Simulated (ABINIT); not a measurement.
**Run report: HfB, geometry relaxation (part 1 of 2)**

HfB (Fm-3m, 2 atoms in the cell), computed with Kohn-Sham DFT of a periodic cell, PBEsol, JTH PAW PBE v2.0, no spin polarisation (ABINIT 10.8.3).

The structure derives from an entry of the Crystallography Open Database.

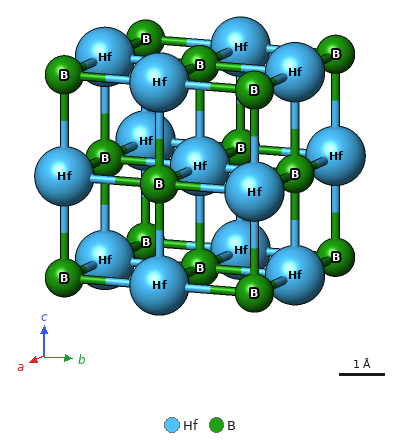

*The starting structure (ball-and-stick view of the cell 4 times as large as that of the calculation, set on its symmetry axes, seen slightly off an axis). An atom can appear more than once, as a periodic image.*

Near neighbours in the periodic cell (some may lie outside the picture): Hf has 6 B at 2.31 Å; B has 6 Hf at 2.31 Å.

### Summary

```json
{"quantity": "outcome", "value": "converged"}
{"quantity": "space group (tolerance 0.01 Å)", "value": "Fm-3m (225)"}
{"quantity": "electrons treated", "value": "15"}
{"quantity": "free energy", "value": "−1441.4723 eV"}
{"quantity": "Fermi energy", "value": "−0.805 eV"}
{"quantity": "gap on the k-point mesh", "value": "none (metallic)"}
{"quantity": "pressure", "value": "0.03 GPa"}
{"quantity": "final volume", "value": "27.56 Å³"}
{"quantity": "largest force (length of the vector) at the end", "value": "under 0.001 eV/Å"}
{"quantity": "final cell", "value": "a = 3.391 Å, b = 3.391 Å, c = 3.391 Å, α = 60.00°, β = 60.00°, γ = 60.00°"}
{"quantity": "hardware", "value": "1 thread of AMD EPYC (Zen 3), 128 GiB of memory available, shared host"}
{"quantity": "wall time", "value": "1.7 min"}
{"quantity": "peak memory", "value": "0.12 GiB"}
```

### Notes

Spin–orbit coupling is left out, which matters for Hf.

### Input file
```
# Pseudopotentials
pp_dirpath "./"
pseudos "Hf.GGA_PBE-JTH.xml, B.GGA_PBE-JTH.xml"

# Structure
acell 3*1.0
rprim
     0.0000000000     4.3652673479     4.3652673479
     4.3652673479     0.0000000000     4.3652673479
     4.3652673479     4.3652673479     0.0000000000
ntypat 2
znucl 72 5
natom 2
typat 1 2
xred
     0.5000000000     0.5000000000     0.5000000000
     0.0000000000     0.0000000000     0.0000000000
chkprim 0
chksymtnons 0
tolsym 1.0e-6

# Plane-wave basis
ecut 19.0
pawecutdg 38.0
pawxcdev 0
pawovlp -1

# k points
kptopt 1
ngkpt 10 10 10
nshiftk 1
shiftk 0.0 0.0 0.0

# Exchange and correlation
ixc -116133

# Bands and occupations
nband 12
occopt 3
tsmear 0.05 eV

# SCF cycle
nstep 100
tolvrs 1.0e-9

# Output
iomode 3
prtwf 0
prtden 0
prteig 0
prtebands 0
enunit 1

# Relaxation
ionmov 2
ntime 60
tolmxf 0.0002
optcell 2
dilatmx 1.08
ecutsm 0.5
```

Run as:
```bash
abinit run.abi > log 2>&1
```

### The program's output
```
.Version 10.8.3 of ABINIT
 Symmetries : space group Fm -3 m (#225); Bravais cF (face-center cubic)
================================================================================
 Values of the parameters that define the memory need of the present run
     intxc =       0    ionmov =       2      iscf =      17    lmnmax =      18
     lnmax =       6     mgfft =      30  mpssoang =       3    mqgrid =    3001
     natom =       2  nloc_mem =       2    nspden =       1   nspinor =       1
    nsppol =       1      nsym =      48    n1xccc =       1    ntypat =       2
    occopt =       3   xclevel =       2
       mpw =         854          nfft =       27000          nkpt =          47
 PAW method is used; the additional fine FFT grid is defined by:
   mgfftf=        40    nfftf =     64000
================================================================================
================================================================================

--------------------------------------------------------------------------------
------------- Echo of variables that govern the present computation ------------
--------------------------------------------------------------------------------
 -outvars: echo values of preprocessed input variables --------
            acell      1.0000000000E+00  1.0000000000E+00  1.0000000000E+00 Bohr
              amu      1.78490000E+02  1.08110000E+01
          chkprim           0
      chksymtnons           0
          dilatmx      1.08000000E+00
             ecut      1.90000000E+01 Hartree
           ecutsm      5.00000000E-01 Hartree
           enunit           1
           ionmov           2
              ixc     -116133
         kptrlatt       10    0    0      0   10    0      0    0   10
          kptrlen      6.17342029E+01
            natom           2
            nband          12
            ngfft          30      30      30
          ngfftdg          40      40      40
             nkpt          47
            nstep         100
             nsym          48
            ntime          60
           ntypat           2
           occopt           3
          optcell           2
        pawecutdg      3.80000000E+01 Hartree
          pawovlp     -1.0000000000E+00
         pawxcdev           0
           prtden           0
        prtebands           0
           prteig           0
            prtwf           0
            rprim      0.0000000000E+00  4.3652673479E+00  4.3652673479E+00
                       4.3652673479E+00  0.0000000000E+00  4.3652673479E+00
                       4.3652673479E+00  4.3652673479E+00  0.0000000000E+00
          spgroup         225
           tolmxf      2.00000000E-04
           tolsym      1.00000000E-06
           tolvrs      1.00000000E-09
           tsmear      1.83746611E-03 Hartree
            typat      1  2
           useylm           1
           xangst      2.3099999984E+00  2.3099999984E+00  2.3099999984E+00
                       0.0000000000E+00  0.0000000000E+00  0.0000000000E+00
            xcart      4.3652673479E+00  4.3652673479E+00  4.3652673479E+00
                       0.0000000000E+00  0.0000000000E+00  0.0000000000E+00
             xred      5.0000000000E-01  5.0000000000E-01  5.0000000000E-01
                       0.0000000000E+00  0.0000000000E+00  0.0000000000E+00
            znucl       72.00000    5.00000

================================================================================

 chkinp: Checking input parameters for consistency.

================================================================================
== DATASET  1 ==================================================================

--- !DatasetInfo
iteration_state: {dtset: 1, }
dimensions: {natom: 2, nkpt: 47, mband: 12, nsppol: 1, nspinor: 1, nspden: 1, mpw: 854, }
cutoff_energies: {ecut:  19.0, pawecutdg:  38.0, }
electrons: {nelect:   1.50000000E+01, charge:   0.00000000E+00, occopt:   3.00000000E+00, tsmear:   1.83746611E-03, }
meta: {optdriver: 0, ionmov: 2, optcell: 2, iscf: 17, paral_kgb: 0, }
...

 Real(R)+Recip(G) space primitive vectors, cartesian coordinates (Bohr,Bohr^-1):
 R(1)=  0.0000000  4.3652673  4.3652673  G(1)= -0.1145405  0.1145405  0.1145405
 R(2)=  4.3652673  0.0000000  4.3652673  G(2)=  0.1145405 -0.1145405  0.1145405
 R(3)=  4.3652673  4.3652673  0.0000000  G(3)=  0.1145405  0.1145405 -0.1145405
 Unit cell volume ucvol=  1.6636522E+02 bohr^3
 Angles (23,13,12)=  6.00000000E+01  6.00000000E+01  6.00000000E+01 degrees

 Coarse grid specifications (used for wave-functions):

 getcut: wavevector=  0.0000  0.0000  0.0000  ngfft=  30  30  30
         ecut(hartree)=     22.162   => boxcut(ratio)=   2.29568

 getcut : COMMENT -
  Note that boxcut > 2.2 ; recall that boxcut=Gcut(box)/Gcut(sphere) = 2
  is sufficient for exact treatment of convolution.
  Such a large boxcut is a waste : you could raise ecut
  e.g. ecut=   29.198773 Hartrees makes boxcut=2

 Fine grid specifications (used for densities):

 getcut: wavevector=  0.0000  0.0000  0.0000  ngfft=  40  40  40
         ecut(hartree)=     44.323   => boxcut(ratio)=   2.16199

--- Pseudopotential description ------------------------------------------------
- pspini: atom type   1  psp file is ./Hf.GGA_PBE-JTH.xml
 Pseudopotential format is: paw10
 basis_size (lnmax)=  6 (lmn_size= 18), orbitals=   0   0   1   1   2   2
 Spheres core radius: rc_sph= 2.41119446
 Shapefunction is SIN type: shapef(r)=[sin(pi*r/rshp)/(pi*r/rshp)]**2
 Radius for shape functions =  2.41119446
 Compensation charge density is not taken into account in XC energy/potential

- pspini: atom type   2  psp file is ./B.GGA_PBE-JTH.xml
 Pseudopotential format is: paw10
 basis_size (lnmax)=  4 (lmn_size=  8), orbitals=   0   0   1   1
 Spheres core radius: rc_sph= 1.70616958
 Shapefunction is SIN type: shapef(r)=[sin(pi*r/rshp)/(pi*r/rshp)]**2
 Radius for shape functions =  1.40269776
 Compensation charge density is not taken into account in XC energy/potential

   1.45535762E+03                                ecore*ucvol(ha*bohr**3)
--------------------------------------------------------------------------------

================================================================================

=== [ionmov= 2] Broyden-Fletcher-Goldfarb-Shanno method (forces)
================================================================================

--- Iteration: ( 1/60) Internal Cycle: (1/1)
--------------------------------------------------------------------------------

---SELF-CONSISTENT-FIELD CONVERGENCE--------------------------------------------

--- !BeginCycle
iteration_state: {dtset: 1, itime: 1, icycle: 1, }
solver: {iscf: 17, nstep: 100, nline: 4, wfoptalg: 10, }
tolerances: {tolvrs: 1.00E-09, }
...

     iter   Etot(hartree)      deltaE(h)  residm     nres2
 ETOT  1  -52.426680971863    -5.243E+01 3.259E+00 6.870E+00
 ETOT  2  -52.965447184278    -5.388E-01 7.569E-02 1.816E-01
 ETOT  3  -52.965514798851    -6.761E-05 5.242E-02 1.976E-02
 ETOT  4  -52.965543628637    -2.883E-05 6.015E-03 8.143E-04
 ETOT  5  -52.965540595880     3.033E-06 2.197E-03 6.987E-06
 ETOT  6  -52.965540732158    -1.363E-07 1.198E-03 1.447E-06
 ETOT  7  -52.965540729752     2.406E-09 1.298E-03 5.538E-08
 ETOT  8  -52.965540729737     1.550E-11 4.409E-04 2.588E-09
 ETOT  9  -52.965540729725     1.207E-11 5.606E-04 4.301E-11

 At SCF step    9       nres2   =  4.30E-11 < tolvrs=  1.00E-09 =>converged.

 Cartesian components of stress tensor (hartree/bohr^3)
  sigma(1 1)= -8.46488225E-04  sigma(3 2)=  0.00000000E+00
  sigma(2 2)= -8.46488225E-04  sigma(3 1)=  0.00000000E+00
  sigma(3 3)= -8.46488225E-04  sigma(2 1)=  0.00000000E+00

--- !ResultsGS
iteration_state: {dtset: 1, itime: 1, icycle: 1, }
comment   : Summary of ground state results
lattice_vectors:
- [  0.0000000,   4.3652673,   4.3652673, ]
- [  4.3652673,   0.0000000,   4.3652673, ]
- [  4.3652673,   4.3652673,   0.0000000, ]
lattice_lengths: [   6.17342,    6.17342,    6.17342, ]
lattice_angles: [ 60.000,  60.000,  60.000, ] # degrees, (23, 13, 12)
lattice_volume:   1.6636522E+02
convergence: {deltae:  1.207E-11, res2:  4.301E-11, residm:  5.606E-04, diffor: null, }
etotal    :  -5.29655407E+01
entropy   :   0.00000000E+00
fermie    :  -2.62244608E-02
cartesian_stress_tensor: # hartree/bohr^3
- [ -8.46488225E-04,   0.00000000E+00,   0.00000000E+00, ]
- [  0.00000000E+00,  -8.46488225E-04,   0.00000000E+00, ]
- [  0.00000000E+00,   0.00000000E+00,  -8.46488225E-04, ]
pressure_GPa:   2.4905E+01
xred      :
- [  5.0000E-01,   5.0000E-01,   5.0000E-01, Hf]
- [  0.0000E+00,   0.0000E+00,   0.0000E+00,  B]
cartesian_forces: # hartree/bohr
- [ -0.00000000E+00,  -0.00000000E+00,  -0.00000000E+00, ]
- [ -0.00000000E+00,  -0.00000000E+00,  -0.00000000E+00, ]
force_length_stats: {min:   0.00000000E+00, max:   0.00000000E+00, mean:   0.00000000E+00, }
...

 Integrated electronic density in atomic spheres:
 ------------------------------------------------
 Atom  Sphere_radius  Integrated_density
    1        2.41119          9.78937443
    2        1.70617          1.82606680

---OUTPUT-----------------------------------------------------------------------

 Cartesian coordinates (xcart) [bohr]
  4.36526734790000E+00  4.36526734790000E+00  4.36526734790000E+00
  0.00000000000000E+00  0.00000000000000E+00  0.00000000000000E+00
 Reduced coordinates (xred)
  5.00000000000000E-01  5.00000000000000E-01  5.00000000000000E-01
  0.00000000000000E+00  0.00000000000000E+00  0.00000000000000E+00
 Cartesian forces (fcart) [Ha/bohr]; max,rms= 0.00000E+00 0.00000E+00 (free atoms)
 -0.00000000000000E+00 -0.00000000000000E+00 -0.00000000000000E+00
 -0.00000000000000E+00 -0.00000000000000E+00 -0.00000000000000E+00
 Gradient of E wrt nuclear positions in reduced coordinates (gred)
  0.00000000000000E+00  0.00000000000000E+00  0.00000000000000E+00
  0.00000000000000E+00  0.00000000000000E+00  0.00000000000000E+00
 Scale of Primitive Cell (acell) [bohr]
  1.00000000000000E+00  1.00000000000000E+00  1.00000000000000E+00
 Real space primitive translations (rprimd) [bohr]
  0.00000000000000E+00  4.36526734790000E+00  4.36526734790000E+00
  4.36526734790000E+00  0.00000000000000E+00  4.36526734790000E+00
  4.36526734790000E+00  4.36526734790000E+00  0.00000000000000E+00
 Unitary Cell Volume (ucvol) [Bohr^3]=  1.66365219160118E+02
 Angles (23,13,12)= [degrees]
  6.00000000000000E+01  6.00000000000000E+01  6.00000000000000E+01
 Lengths [Bohr]
  6.17342028678461E+00  6.17342028678461E+00  6.17342028678461E+00
 Stress tensor in cartesian coordinates (strten) [Ha/bohr^3]
 -8.46488225003876E-04  0.00000000000000E+00  0.00000000000000E+00
  0.00000000000000E+00 -8.46488225003890E-04  0.00000000000000E+00
  0.00000000000000E+00  0.00000000000000E+00 -8.46488225003890E-04
 Total energy (etotal) [Ha]= -5.29655407297247E+01

--- Iteration: ( 2/60) Internal Cycle: (1/1)
--------------------------------------------------------------------------------

---SELF-CONSISTENT-FIELD CONVERGENCE--------------------------------------------

--- !BeginCycle
iteration_state: {dtset: 1, itime: 2, icycle: 1, }
solver: {iscf: 17, nstep: 100, nline: 4, wfoptalg: 10, }
tolerances: {tolvrs: 1.00E-09, }
...

     iter   Etot(hartree)      deltaE(h)  residm     nres2
 ETOT  1  -52.979924585662    -5.298E+01 2.501E-02 5.804E+00
 ETOT  2  -52.972671411344     7.253E-03 4.571E-04 1.976E-01
 ETOT  3  -52.972409405258     2.620E-04 2.182E-04 2.835E-02
 ETOT  4  -52.972357256959     5.215E-05 1.475E-04 3.421E-04
 ETOT  5  -52.972358151148    -8.942E-07 9.480E-05 3.198E-05
 ETOT  6  -52.972358135403     1.574E-08 3.993E-05 6.753E-07
 ETOT  7  -52.972358137447    -2.043E-09 4.274E-05 7.633E-08
 ETOT  8  -52.972358137312     1.350E-10 1.773E-05 1.404E-09
 ETOT  9  -52.972358137330    -1.816E-11 1.949E-05 1.854E-10

 At SCF step    9       nres2   =  1.85E-10 < tolvrs=  1.00E-09 =>converged.

 Cartesian components of stress tensor (hartree/bohr^3)
  sigma(1 1)= -2.38716527E-04  sigma(3 2)=  0.00000000E+00
  sigma(2 2)= -2.38716527E-04  sigma(3 1)=  0.00000000E+00
  sigma(3 3)= -2.38716527E-04  sigma(2 1)=  0.00000000E+00

--- !ResultsGS
iteration_state: {dtset: 1, itime: 2, icycle: 1, }
comment   : Summary of ground state results
lattice_vectors:
- [  0.0000000,   4.4761218,   4.4761218, ]
- [  4.4761218,   0.0000000,   4.4761218, ]
- [  4.4761218,   4.4761218,   0.0000000, ]
lattice_lengths: [   6.33019,    6.33019,    6.33019, ]
lattice_angles: [ 60.000,  60.000,  60.000, ] # degrees, (23, 13, 12)
lattice_volume:   1.7936416E+02
convergence: {deltae: -1.816E-11, res2:  1.854E-10, residm:  1.949E-05, diffor: null, }
etotal    :  -5.29723581E+01
entropy   :   0.00000000E+00
fermie    :  -2.84515453E-02
cartesian_stress_tensor: # hartree/bohr^3
- [ -2.38716527E-04,   0.00000000E+00,   0.00000000E+00, ]
- [  0.00000000E+00,  -2.38716527E-04,   0.00000000E+00, ]
- [  0.00000000E+00,   0.00000000E+00,  -2.38716527E-04, ]
pressure_GPa:   7.0233E+00
xred      :
- [  5.0000E-01,   5.0000E-01,   5.0000E-01, Hf]
- [  0.0000E+00,   0.0000E+00,   0.0000E+00,  B]
cartesian_forces: # hartree/bohr
- [ -0.00000000E+00,  -0.00000000E+00,  -0.00000000E+00, ]
- [ -0.00000000E+00,  -0.00000000E+00,  -0.00000000E+00, ]
force_length_stats: {min:   0.00000000E+00, max:   0.00000000E+00, mean:   0.00000000E+00, }
...

 Integrated electronic density in atomic spheres:
 ------------------------------------------------
 Atom  Sphere_radius  Integrated_density
    1        2.41119          9.65261755
    2        1.70617          1.75586367

---OUTPUT-----------------------------------------------------------------------
```
